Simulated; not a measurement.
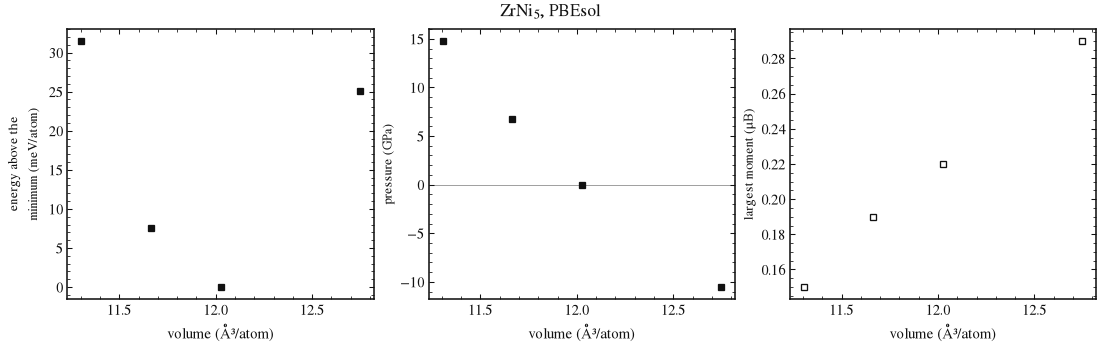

The picture above shows the energy above the minimum, pressure and largest moment against volume for ZrNi₅, space group F-43m (No. 216).

Starting cell:
```
Zr Ni
1.0
     0.00000    3.30424    3.30424
     3.30424    0.00000    3.30424
     3.30424    3.30424    0.00000
Zr Ni
1 5
Direct
  0.00000 0.00000 0.00000
  0.75000 0.75000 0.75000
  0.37606 0.87183 0.37606
  0.37606 0.37606 0.87183
  0.37606 0.37606 0.37606
  0.87183 0.37606 0.37606
```

Calculation: third-order Birch-Murnaghan fit to density functional energies at scaled volumes of the given relaxed cell, shape and atoms relaxed at each volume (as far as symmetry leaves them free); energies count from the fitted minimum; plane waves with PAW datasets, Γ-centred k mesh. Level: PBEsol, collinear spin.

wave cutoff 420 eV; k mesh 10×10×10; occupations Gaussian; smearing width 0.1 eV.

The point at volume 12.386 Å³/atom is left out of the plot. What does the calculation give there?

```tsv
volume (Å³/atom)	energy above the minimum (meV/atom)	pressure (GPa)	largest moment (μB)
12.386	6.6	-5.71	0.26
```

Wall times with 6 atoms in the input, where recorded: PBEsol relaxation (4 runs), 2.6 to 3 min each; PBEsol cell relaxation, 8.2 min. They ran on one thread of Arm Neoverse V1. Each time covers all that its run computed. The hosts were shared, so the times are rough. The program was a development build.
